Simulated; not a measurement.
## Geometry relaxation, with input and output: TaN (part 1 of 2)

The run: geometry relaxation of TaN (P6₃/mmc, 4 atoms in the cell). Method and program: DFT PBE, scalar-relativistic, plane waves, PAW, no spin polarisation.

The structure derives from an entry of the Crystallography Open Database. Figures and captions count atoms from 1; the log counts them from 0 in places.

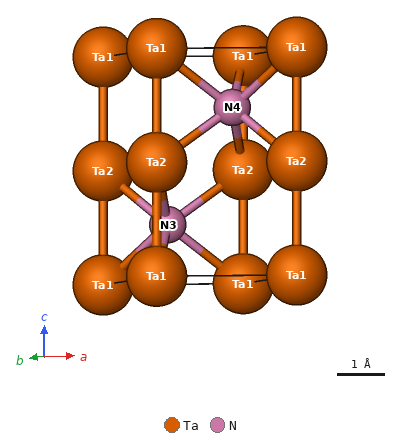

Figure 1. The input geometry (ball-and-stick view of the cell of the calculation, seen at an oblique angle; atoms are numbered from 1 in the order of the input). An atom can appear more than once, as a periodic image.

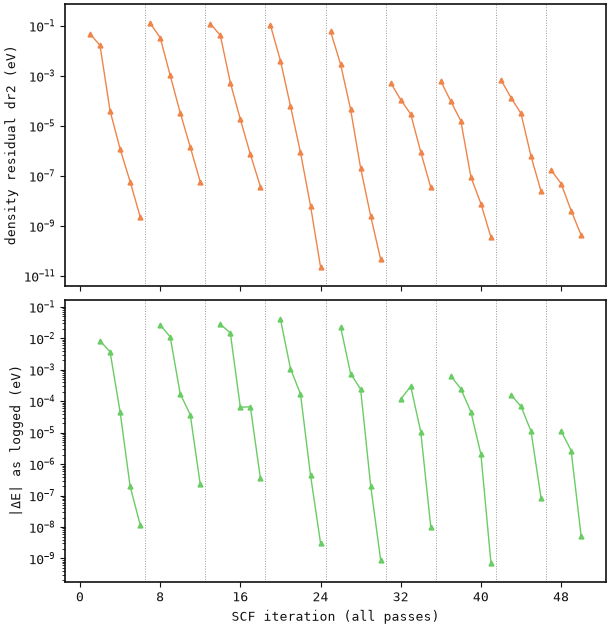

Figure 2. Convergence of the self-consistent field: density residual dr2 and size of the energy change against the SCF iteration. The dotted lines part the SCF passes of the relaxation: geometry steps, rejected trials and re-solves on a re-selected basis. The 9 passes take 4 to 6 iterations each, 50 in all.

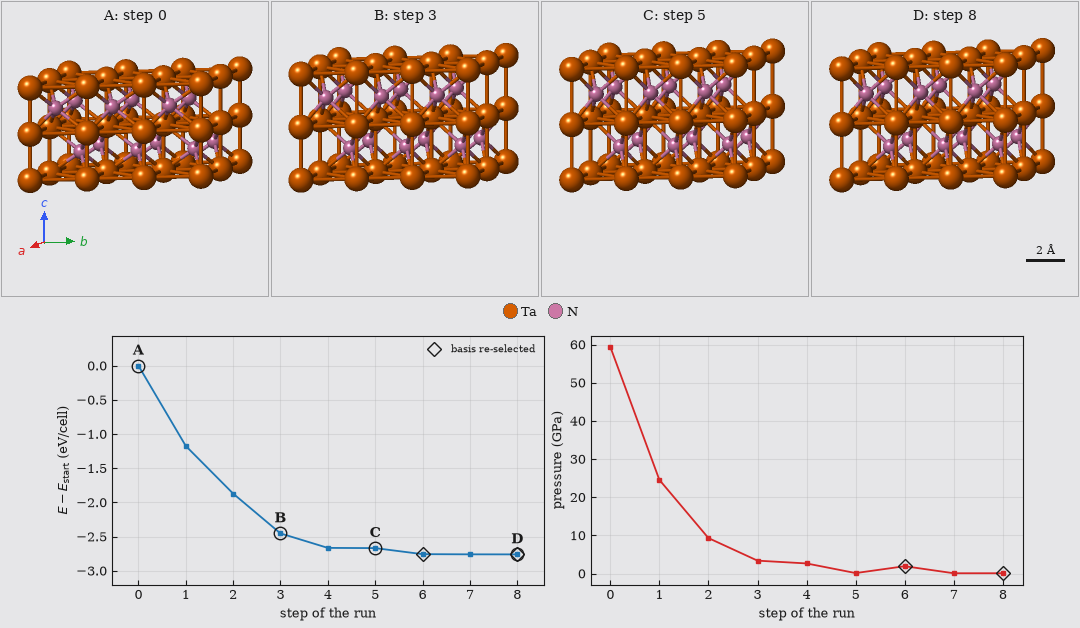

Figure 3. Frames of the relaxation (ball-and-stick view of the cell of the calculation, repeated 2 × 3 × 1, seen slightly off an axis) above the curves, on which the letters mark them (the first geometry is step 0 here and step 1 in the log).

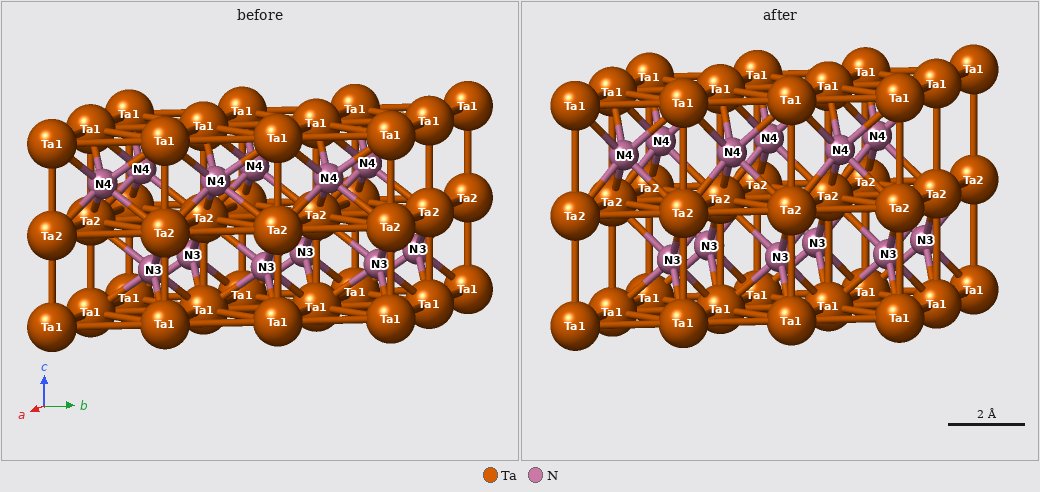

Figure 4. Before (left) and after (right) the relaxation, at one scale (ball-and-stick view of the cell of the calculation, repeated 2 × 3 × 1, seen slightly off an axis). The atoms keep their places relative to the cell (all moves are under 0.005 Å). The drawn cell changes as follows: a = b 3.048 → 2.918 Å (−4.3 %), c 4.918 → 5.906 Å (+20.1 %); the volume changes by +10.1 %. Among the contacts that change: Ta1–Ta2 2.459 → 2.953 Å, Ta1–Ta1 3.048 → 2.918 Å, Ta1–N3 2.147 → 2.240 Å. Among the angles that change: Ta1–N4–Ta2 69.9° → 82.5°, Ta1–N4–Ta1 90.5° → 81.3°, Ta1–N4–Ta2 131.6° → 135.8°. The space group stays P6_3/mmc (No. 194). After 6 geometry steps the energy has fallen by 2.759 eV per cell of the calculation. All forces vanish by symmetry, so only the cell relaxes. The pressure goes from 59.40 to 0.09 GPa. The energy change given includes the shifts at the re-selections in mid-walk, which come without any move. A last SCF at the same geometry on a re-selected plane-wave basis shifts the energy by −0.8 meV per cell of the calculation. (Atoms are counted from 1 in the order of the input.)

The input and output of the run follow.

**Input**
```yaml
crystal:
  lattice:
    - [3.0480019786, 0.0, 0.0]
    - [-1.5240009893, 2.6396471442, 0.0]
    - [0.0, 0.0, 4.918]
  atoms:
    - { symbol: Ta, position: [0.0, 0.0, 0.0] }
    - { symbol: Ta, position: [0.0, 0.0, 0.5] }
    - { symbol: "N", position: [0.3333333333, 0.6666666667, 0.25] }
    - { symbol: "N", position: [0.6666666667, 0.3333333333, 0.75] }
basis:
  ecutwfc: 420
kpoints:
  mp_grid: { grid: [6, 6, 4] }
hamiltonian:
  xc: pbe
scf:
  occupations: { method: gaussian, width: 0.1 }
output:
  forces: true
  stress: true
  eigenvalues: true
relax:
  adjacent_minimum: "off"
  f_tol: 0.05
  max_steps: 80
  cell: { stress_tol: 0.5 }
```

Command:
```bash
dft run input.yaml --threads 4 --pin off --max-ram 10240MiB --backend cpu --events-out ev --progress --plain --runs-dir out
```

**The program's output**
```
Engine: dft, x86_64-unknown-linux-gnu
Pseudopotentials: kind: paw
Pseudopotential: Ta, paw, valence charge 13, recommended cutoff 420 eV (normal), Ta.paw
Pseudopotential: N, paw, valence charge 5, recommended cutoff 420 eV (normal), N.paw
Functional definition: PBE
  parameter kappa = 0.804
  parameter beta = 0.06672455060314922
  exchange = pbe_x(kappa = kappa, mu = beta*pi^2/3)
  correlation = pbe_c(beta = beta)
Crystal: 4 atoms, lattice volume = 39.569 Å³
Basis set: ecut = 420 eV, 785 PW (Γ), exchange–correlation on 48×48×72 points (8 copies of the dense FFT grid, shifted against one another)
Bands: 22, of which v1, the nominal top of the filled ones, is band 18 counted from 1 (17 counted from 0)
Symmetry: 24 space group operations
Space group: P63/mmc (ITA 194), of the structure as read, at distance tolerance 3.4e-5 Å
k-points: 21 of 144
Non-local potential: Ta, projectors of the file, l = 0: 3, l = 1: 2, l = 2: 2, l = 3: 1
Non-local potential: N, projectors of the file, l = 0: 2, l = 1: 2, l = 2: 1
PAW form: soft (Blöchl's): semilocal exchange-correlation on the pseudo side does not see the compensation charge
PAW one-centre angular grid: Ta, 590 points (default); XC on 64 Gauss nodes
PAW one-centre angular grid: N, 110 points (default); XC on 64 Gauss nodes
Initial density: superposition of atomic densities (neutral atoms: chi_scale 0, normalization atom), corrected by the library's trained network
Initial wavefunctions: pseudopotential atomic-orbital guess
Functional: x = pbe(κ = 0.804, μ = 0.2195149727645171), c = pbe(β = 0.06672455060314922)
SCF iter   1: F=—  HF=-20633.479984 eV  |F-HF|=—  |Δ(HF+E_count)|=         —  Δρ=1.59e-2  dr2=4.84e-2  ethr=1.77e-3  ⟨swp⟩=5.6  Hψ=4604  notcnv=0  defer=6
automatic band count: the SCF goes on with 26 bands, as 22 were too few: the levels above may hold too much charge
preconditioner: auto → Kerker (q_TF=auto, 2.686 Å⁻¹)  [metal: Δε(μ)=0.051 eV  Ē_g=11.907 eV  σ=0.100 eV  W_gap=0.27  n_scr=10 (ndim 8)  ℏωp=26.4 eV  f_vac=0.000  D(μ)=2.57/eV (n_scr^D=22)]
SCF iter   2: F=—  HF=-20633.471624 eV  |F-HF|=—  |Δ(HF+E_count)|=   8.36e-3  Δρ=9.15e-3  dr2=1.65e-2  ethr=1.35e-4  ⟨swp⟩=1.0  Hψ=714  notcnv=0  defer=6
SCF iter   3: F=—  HF=-20633.467858 eV  |F-HF|=—  |Δ(HF+E_count)|=   3.77e-3  Δρ=6.06e-4  dr2=4.07e-5  ethr=4.58e-5  ⟨swp⟩=2.4  Hψ=781  notcnv=0  defer=6
SCF iter   4: F=—  HF=-20633.467905 eV  |F-HF|=—  |Δ(HF+E_count)|=   4.70e-5  Δρ=6.95e-5  dr2=1.21e-6  ethr=1.13e-7  ⟨swp⟩=2.4  Hψ=822  notcnv=0  defer=6
iter 5 did not close the SCF: its close was put off for the readings that it lacked (scf_convergence_deferred on its scf_iter line)
SCF iter   5: F=-20633.467905 eV  HF=-20633.467905 eV  |F-HF|=4.71e-9  |Δ(HF+E_count)|=   2.00e-7  Δρ=1.54e-5  dr2=5.99e-8  ethr=3.36e-9  ⟨swp⟩=2.4  Hψ=745  notcnv=0  defer=6
SCF iter   6: F=-20633.467905 eV  HF=-20633.467905 eV  |F-HF|=3.64e-11  |Δ(HF+E_count)|=   1.20e-8  Δρ=2.65e-6  dr2=2.38e-9  ethr=1.66e-10  ⟨swp⟩=6.0  Hψ=2096  notcnv=0
SCF 1 converged in 6 iterations: F = -20633.467905 eV  dr2 = 2.38e-9
  greatest PAW one-centre occupation: 0.999 electrons in one spin orbital (limit 2), on the Ta atom at site 1 (counted from 0), in its partial waves of l = 0
relax step   1: F+E_penalty+E_count = -20633.46790510 eV  Δ(F+E_penalty+E_count) = +0.000e0 eV  max|allowed force component| = 9.252e-17 eV/Å  Δτ_max = 0.0000 Å  P = +59.399 GPa  Ω = 39.569 Å³  (6 SCF iters, dr2 threshold 1.00e-7 eV, accepted)
Crystal: 4 atoms, lattice volume = 42.193 Å³
Basis set: ecut = 420 eV, 809 PW (Γ), exchange–correlation on 48×48×72 points (8 copies of the dense FFT grid, shifted against one another)
Bands: 26, of which v1, the nominal top of the filled ones, is band 18 counted from 1 (17 counted from 0)
Initial density: handed on by an earlier stage of this run
Initial wavefunctions: those handed on with the density
iter 1 solved again at ethr=3.42e-4 eV; its pass at ethr=3.10e-3 eV (dr2=1.23e-1 eV) is discarded
SCF iter   1: F=—  HF=-20634.680252 eV  |F-HF|=—  |Δ(HF+E_count)|=         —  Δρ=1.66e-2  dr2=1.26e-1  ethr=3.42e-4  ⟨swp⟩=1.1  Hψ=2866  notcnv=0
preconditioner: auto → Kerker (q_TF=auto, 2.657 Å⁻¹)  [metal: Δε(μ)=0.056 eV  Ē_g=11.266 eV  σ=0.100 eV  W_gap=0.31  n_scr=22 (ndim 8)  ℏωp=25.6 eV  f_vac=0.000  D(μ)=2.97/eV (n_scr^D=34)]
SCF iter   2: F=—  HF=-20634.653244 eV  |F-HF|=—  |Δ(HF+E_count)|=   2.70e-2  Δρ=8.21e-3  dr2=3.44e-2  ethr=3.42e-4  ⟨swp⟩=1.0  Hψ=551  notcnv=0
SCF iter   3: F=—  HF=-20634.642063 eV  |F-HF|=—  |Δ(HF+E_count)|=   1.12e-2  Δρ=1.47e-3  dr2=1.05e-3  ethr=9.55e-5  ⟨swp⟩=2.4  Hψ=729  notcnv=0
SCF iter   4: F=—  HF=-20634.641890 eV  |F-HF|=—  |Δ(HF+E_count)|=   1.73e-4  Δρ=3.44e-4  dr2=3.37e-5  ethr=2.91e-6  ⟨swp⟩=2.5  Hψ=825  notcnv=0
SCF iter   5: F=—  HF=-20634.641928 eV  |F-HF|=—  |Δ(HF+E_count)|=   3.78e-5  Δρ=6.00e-5  dr2=1.45e-6  ethr=9.37e-8  ⟨swp⟩=2.2  Hψ=717  notcnv=0
SCF iter   6: F=-20634.641928 eV  HF=-20634.641928 eV  |F-HF|=1.05e-8  |Δ(HF+E_count)|=   2.26e-7  Δρ=1.13e-5  dr2=5.81e-8  ethr=1.11e-9  ⟨swp⟩=5.4  Hψ=2114  notcnv=0
SCF 2 converged in 6 iterations: F = -20634.641928 eV  dr2 = 5.81e-8
relax step   2: F+E_penalty+E_count = -20634.64192774 eV  Δ(F+E_penalty+E_count) = -1.174e0 eV  max|allowed force component| = 1.573e-16 eV/Å  Δτ_max = 0.0000 Å  P = +24.552 GPa  Ω = 42.193 Å³  energy of the carried Pulay correction = -8.848e-3 eV  (6 SCF iters, dr2 threshold 4.00e-7 eV, accepted)
Crystal: 4 atoms, lattice volume = 43.315 Å³
Basis set: ecut = 420 eV, 859 PW (Γ), exchange–correlation on 48×48×72 points (8 copies of the dense FFT grid, shifted against one another)
iter 1 solved again at ethr=3.38e-4 eV; its pass at ethr=3.10e-3 eV (dr2=1.22e-1 eV) is discarded
SCF iter   1: F=—  HF=-20635.382035 eV  |F-HF|=—  |Δ(HF+E_count)|=         —  Δρ=1.56e-2  dr2=1.23e-1  ethr=3.38e-4  ⟨swp⟩=1.1  Hψ=3005  notcnv=0
preconditioner: auto → Kerker (q_TF=auto, 2.645 Å⁻¹)  [metal: Δε(μ)=0.044 eV  Ē_g=11.021 eV  σ=0.100 eV  W_gap=0.24  n_scr=10 (ndim 8)  ℏωp=25.2 eV  f_vac=0.000  D(μ)=2.79/eV (n_scr^D=34)]
SCF iter   2: F=—  HF=-20635.353646 eV  |F-HF|=—  |Δ(HF+E_count)|=   2.84e-2  Δρ=8.77e-3  dr2=4.23e-2  ethr=3.38e-4  ⟨swp⟩=1.0  Hψ=546  notcnv=0
SCF iter   3: F=—  HF=-20635.338737 eV  |F-HF|=—  |Δ(HF+E_count)|=   1.49e-2  Δρ=1.21e-3  dr2=5.38e-4  ethr=1.18e-4  ⟨swp⟩=2.8  Hψ=920  notcnv=0
SCF iter   4: F=—  HF=-20635.338672 eV  |F-HF|=—  |Δ(HF+E_count)|=   6.41e-5  Δρ=2.63e-4  dr2=1.84e-5  ethr=1.49e-6  ⟨swp⟩=2.3  Hψ=757  notcnv=0
SCF iter   5: F=—  HF=-20635.338605 eV  |F-HF|=—  |Δ(HF+E_count)|=   6.76e-5  Δρ=4.50e-5  dr2=7.34e-7  ethr=5.10e-8  ⟨swp⟩=2.1  Hψ=832  notcnv=0
SCF iter   6: F=-20635.338605 eV  HF=-20635.338605 eV  |F-HF|=7.13e-10  |Δ(HF+E_count)|=   3.52e-7  Δρ=9.15e-6  dr2=3.76e-8  ethr=1.11e-9  ⟨swp⟩=5.2  Hψ=2090  notcnv=0
SCF 3 converged in 6 iterations: F = -20635.338605 eV  dr2 = 3.76e-8
relax step   3: F+E_penalty+E_count = -20635.33860521 eV  Δ(F+E_penalty+E_count) = -6.967e-1 eV  max|allowed force component| = 1.249e-16 eV/Å  Δτ_max = 0.0000 Å  P = +9.300 GPa  Ω = 43.315 Å³  energy of the carried Pulay correction = -1.243e-2 eV  (6 SCF iters, dr2 threshold 4.00e-7 eV, accepted)
Crystal: 4 atoms, lattice volume = 43.394 Å³
Basis set: ecut = 420 eV, 835 PW (Γ), exchange–correlation on 48×48×72 points (8 copies of the dense FFT grid, shifted against one another)
iter 1 solved again at ethr=2.94e-4 eV; its pass at ethr=3.10e-3 eV (dr2=1.06e-1 eV) is discarded
SCF iter   1: F=—  HF=-20635.963712 eV  |F-HF|=—  |Δ(HF+E_count)|=         —  Δρ=1.39e-2  dr2=1.07e-1  ethr=2.94e-4  ⟨swp⟩=1.2  Hψ=3023  notcnv=0
preconditioner: auto → none  [insulator: Δε(μ)=0.140 eV  Ē_g=10.988 eV  σ=0.100 eV  W_gap=0.67  n_scr=10 (ndim 8)  ℏωp=25.2 eV  f_vac=0.000  D(μ)=1.36/eV (n_scr^D=4)  ε∞_Penn≈6.3]
SCF iter   2: F=—  HF=-20635.922377 eV  |F-HF|=—  |Δ(HF+E_count)|=   4.13e-2  Δρ=3.12e-3  dr2=4.06e-3  ethr=2.94e-4  ⟨swp⟩=2.8  Hψ=919  notcnv=0
SCF iter   3: F=—  HF=-20635.921275 eV  |F-HF|=—  |Δ(HF+E_count)|=   1.10e-3  Δρ=6.88e-4  dr2=6.30e-5  ethr=1.13e-5  ⟨swp⟩=2.5  Hψ=881  notcnv=0
SCF iter   4: F=—  HF=-20635.921104 eV  |F-HF|=—  |Δ(HF+E_count)|=   1.70e-4  Δρ=7.28e-5  dr2=8.72e-7  ethr=1.75e-7  ⟨swp⟩=2.3  Hψ=858  notcnv=0
iter 5 did not close the SCF: its close was put off for the readings that it lacked (scf_convergence_deferred on its scf_iter line)
SCF iter   5: F=-20635.921105 eV  HF=-20635.921105 eV  |F-HF|=2.35e-9  |Δ(HF+E_count)|=   4.45e-7  Δρ=5.97e-6  dr2=6.45e-9  ethr=2.42e-9  ⟨swp⟩=2.7  Hψ=907  notcnv=0
SCF iter   6: F=-20635.921105 eV  HF=-20635.921105 eV  |F-HF|=1.09e-11  |Δ(HF+E_count)|=   3.14e-9  Δρ=3.10e-7  dr2=2.31e-11  ethr=1.79e-11  ⟨swp⟩=1.4  Hψ=1493  notcnv=0
SCF 4 converged in 6 iterations: F = -20635.921105 eV  dr2 = 2.31e-11
relax step   4: F+E_penalty+E_count = -20635.92110490 eV  Δ(F+E_penalty+E_count) = -5.825e-1 eV  max|allowed force component| = 2.313e-16 eV/Å  Δτ_max = 0.0000 Å  P = +3.386 GPa  Ω = 43.394 Å³  energy of the carried Pulay correction = -1.262e-2 eV  (6 SCF iters, dr2 threshold 4.00e-7 eV, accepted)
Crystal: 4 atoms, lattice volume = 43.008 Å³
iter 1 solved again at ethr=1.68e-4 eV; its pass at ethr=3.10e-3 eV (dr2=6.04e-2 eV) is discarded
SCF iter   1: F=—  HF=-20636.157705 eV  |F-HF|=—  |Δ(HF+E_count)|=         —  Δρ=1.09e-2  dr2=6.11e-2  ethr=1.68e-4  ⟨swp⟩=1.2  Hψ=3086  notcnv=0
preconditioner: auto → none  [insulator: Δε(μ)=0.183 eV  Ē_g=10.994 eV  σ=0.100 eV  W_gap=0.53  n_scr=10 (ndim 8)  ℏωp=25.3 eV  f_vac=0.000  D(μ)=1.72/eV (n_scr^D=10)  ε∞_Penn≈6.3]
SCF iter   2: F=—  HF=-20636.134084 eV  |F-HF|=—  |Δ(HF+E_count)|=   2.36e-2  Δρ=2.91e-3  dr2=2.92e-3  ethr=1.68e-4  ⟨swp⟩=2.8  Hψ=890  notcnv=0
SCF iter   3: F=—  HF=-20636.133324 eV  |F-HF|=—  |Δ(HF+E_count)|=   7.60e-4  Δρ=6.45e-4  dr2=4.59e-5  ethr=8.12e-6  ⟨swp⟩=2.7  Hψ=873  notcnv=0
SCF iter   4: F=—  HF=-20636.133081 eV  |F-HF|=—  |Δ(HF+E_count)|=   2.42e-4  Δρ=4.25e-5  dr2=2.08e-7  ethr=1.11e-9  ⟨swp⟩=4.7  Hψ=2792  notcnv=0
iter 5 did not close the SCF: its close was put off for the readings that it lacked (scf_convergence_deferred on its scf_iter line)
SCF iter   5: F=-20636.133082 eV  HF=-20636.133082 eV  |F-HF|=5.86e-10  |Δ(HF+E_count)|=   2.09e-7  Δρ=3.68e-6  dr2=2.54e-9  ethr=5.77e-10  ⟨swp⟩=2.3  Hψ=763  notcnv=0
SCF iter   6: F=-20636.133082 eV  HF=-20636.133082 eV  |F-HF|=2.91e-11  |Δ(HF+E_count)|=  8.84e-10  Δρ=4.14e-7  dr2=4.59e-11  ethr=7.06e-12  ⟨swp⟩=1.0  Hψ=1478  notcnv=0
SCF 5 converged in 6 iterations: F = -20636.133082 eV  dr2 = 4.59e-11
relax step   5: F+E_penalty+E_count = -20636.13308160 eV  Δ(F+E_penalty+E_count) = -2.120e-1 eV  max|allowed force component| = 2.776e-16 eV/Å  Δτ_max = 0.0000 Å  P = +2.654 GPa  Ω = 43.008 Å³  energy of the carried Pulay correction = -1.133e-2 eV  (6 SCF iters, dr2 threshold 4.00e-7 eV, accepted)
Crystal: 4 atoms, lattice volume = 43.342 Å³
iter 1 solved again at ethr=1.46e-6 eV; its pass at ethr=3.10e-3 eV (dr2=5.27e-4 eV) is discarded
```
